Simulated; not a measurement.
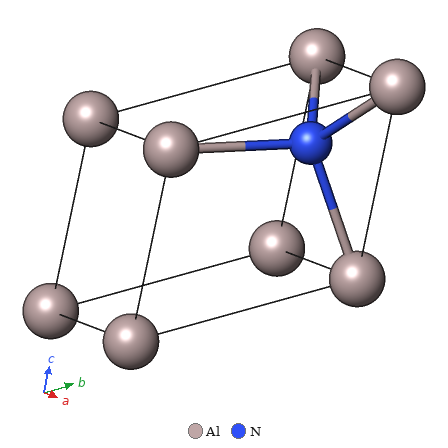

System: AlN, space group F-43m (No. 216). The picture shows the cell.

Input of the run:
```
crystal:
  lattice:
    - [0.0, 2.1330057111, 2.1330057111]
    - [2.1330057111, 0.0, 2.1330057111]
    - [2.1330057111, 2.1330057111, 0.0]
  atoms:
    - { symbol: Al, position: [0.0, 0.0, 0.0] }
    - { symbol: "N", position: [0.75, 0.75, 0.75] }
basis:
  ecutwfc: 420
kpoints:
  mp_grid: { grid: [10, 10, 10] }
hamiltonian:
  xc: pbe
scf:
  occupations: { method: fixed }
output:
  forces: true
  stress: true
  eigenvalues: true
  polarization: {}
elastic:
  mode: relaxed_ion
  stencil: two_point
```

Command:
```bash
dft run input.yaml --threads 1 --pin off --max-ram 3072MiB --backend cpu --events-out ev --progress --plain --runs-dir out
```

Computed with an electronic-structure code: proper piezoelectric stress tensor of an insulator from Berry phases at small strains, Voigt columns xx yy zz yz xz xy, Cartesian axes of the cell vectors; plane waves with PAW datasets, Γ-centred k mesh. Level: PBE, no spin polarisation.

```
         setting     value
     wave cutoff    420 eV
          k mesh  10×10×10
     occupations     fixed
        pressure    22 GPa
            ions   relaxed
strain amplitude     0.002
```

Predict the piezoelectric tensor e in Voigt notation.

The largest components, equal in size at 0.960 C/m², are e14, e25 and e36. Three components exceed 1 % of the largest: e14 = −0.960, e25 = −0.960, e36 = −0.960 C/m².

```
      xx     yy     zz      yz      xz      xy
x  0.000  0.000  0.000  -0.960   0.000   0.000
y  0.000  0.000  0.000   0.000  -0.960   0.000
z  0.000  0.000  0.000   0.000   0.000  -0.960
```

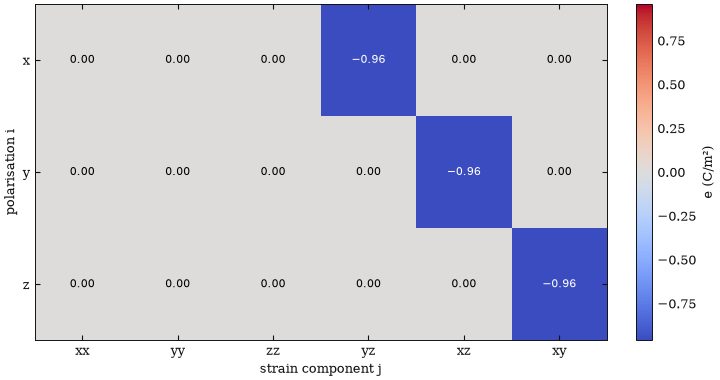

The PBE elastic-constant run behind this (2 atoms in its input) took 17 s of wall time on one thread of AMD EPYC 9R45 (Zen 5), with a peak memory of 0.38 GiB. The host was shared with other jobs. The program was a development build.
